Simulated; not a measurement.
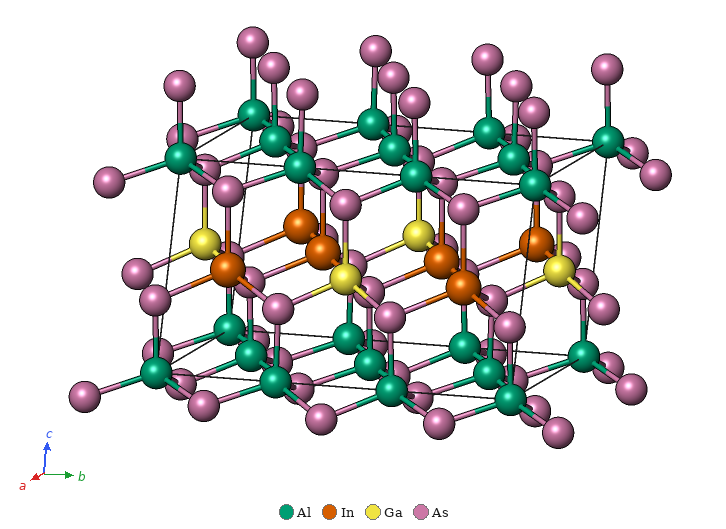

Ball-and-stick representation of a periodic structure, projected slightly off an axis. The frame is the conventional unit cell; atoms at its boundary are shown with their periodic copies. A few atoms beyond the faces are included.

A stick is drawn for Al–As up to 3.11 Å, As–Ga up to 3.07 Å, As–In up to 3.28 Å (cut-off distances).

The composition is Al3In2GaAs6.

What is Al bonded to?

Answer. Four As in a tetrahedral arrangement.

Which atoms are bonded to Ga?

Answer. Four As in a tetrahedral arrangement.

How do the bonded atoms link up through the crystal?

Answer. The bonds build a three-dimensional framework.

Starting structure: a structure listed in the Materials Project, with elements exchanged, so it need not be a known form of the compound. Earlier steps of the study, as a rule a relaxation of our own, may have changed the cell and positions, so they can lie some per cent off the listed ones. An electronic-structure calculation with the program was run on it.

Cost: the run behind this (12 atoms in its input, 3 SCF iterations) took 4.2 min (wall time) on 2 threads of virtual AMD Turin (Zen 5), with a peak memory of 1.9 GiB. The host was shared, so the time is rough. The program was a development build.
